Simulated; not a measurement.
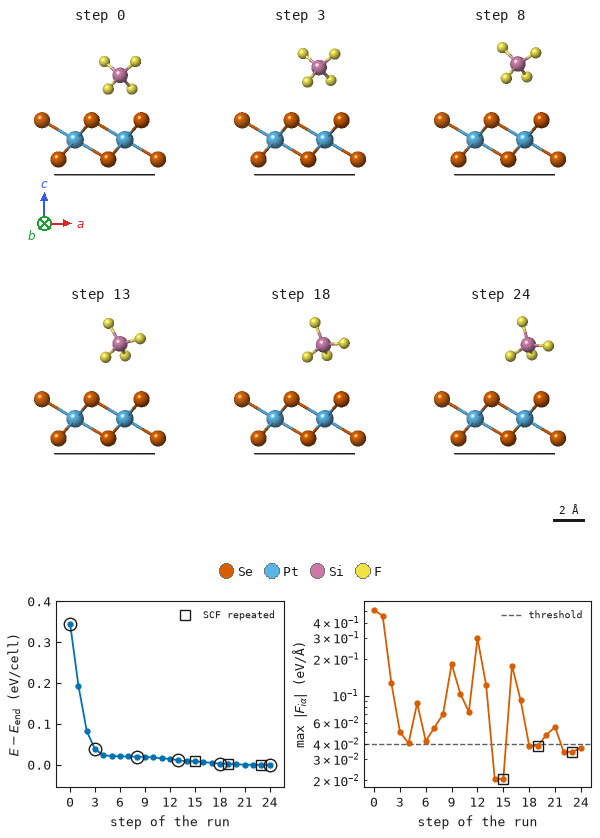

Frames of a constrained relaxation of a slab of composition SiPt4Se8F4 (cut from the P-3m1 phase), marked on the history of the run. Style: ball-and-stick. Shown: the cell of the calculation, outlined in the plane, without the vacuum (origin shifted), along the b axis.

Case: 1 SiF4 a cell, upright, over a hollow Se-Se-Se site. The slab is the (0 0 1) face of PtSe2 with SiF4 on it. 4 atoms are held fixed.

Theory: DFT PBE+D3(BJ), scalar-relativistic, plane waves, PAW. (plane-wave cutoff 420 eV; k-point mesh 3 × 3 × 1; occupations gaussian; smearing width 0.1 eV; no spin polarisation; dipole correction; atoms relaxed in a fixed cell; force threshold 0.04 eV/Å; at most 100 steps)

Question: What happens along the run?

Answer: An F atom moves most: 2.03 Å at 53° to the normal (+c side). Largest moves by element: F 2.03 Å, Si 0.99 Å, Se 0.01 Å. Pt stays in place. The lattice vectors keep their values. Some distances before and after: F–Si 1.570 → 1.579 Å, Pt–Se 2.530 → 2.525 Å. The energy falls by 0.345 eV per cell of the calculation in 21 accepted moves (24 points after the start). Largest force component: 0.51 eV/Å at the start, 0.037 eV/Å at the end. 3 steps only repeated the SCF at the same geometry. The forces were under the threshold at step 14 (counted from 0), but the run went on from there. From step 0 to 3: an F atom moves most (0.58 Å), energy −0.307 eV per cell of the calculation. From step 3 to 8: an F atom moves most (0.45 Å), energy −17.8 meV per cell of the calculation. From step 8 to 13: an F atom moves most (0.55 Å), energy −8.9 meV per cell of the calculation. From step 13 to 18: an F atom moves most (0.49 Å), energy −8.2 meV per cell of the calculation. From step 18 to 24: an F atom moves most (0.55 Å), energy −3.0 meV per cell of the calculation.

Limits of the set-up: the periodic images lie only 7.5 Å apart, so the values are limited by the cell's size.

Cost: the PBE+D3(BJ) relaxation behind this (17 atoms in its input) took 6.3 min of wall time on 4 threads of Intel Xeon Platinum 8488C (Sapphire Rapids), with a peak memory of 3.2 GiB. Launch command: `dft run input.yaml --threads 4 --pin off --max-ram 12288MiB --backend cpu --events-out ev --progress --plain --runs-dir out`. The host was shared, and the program was a development build.
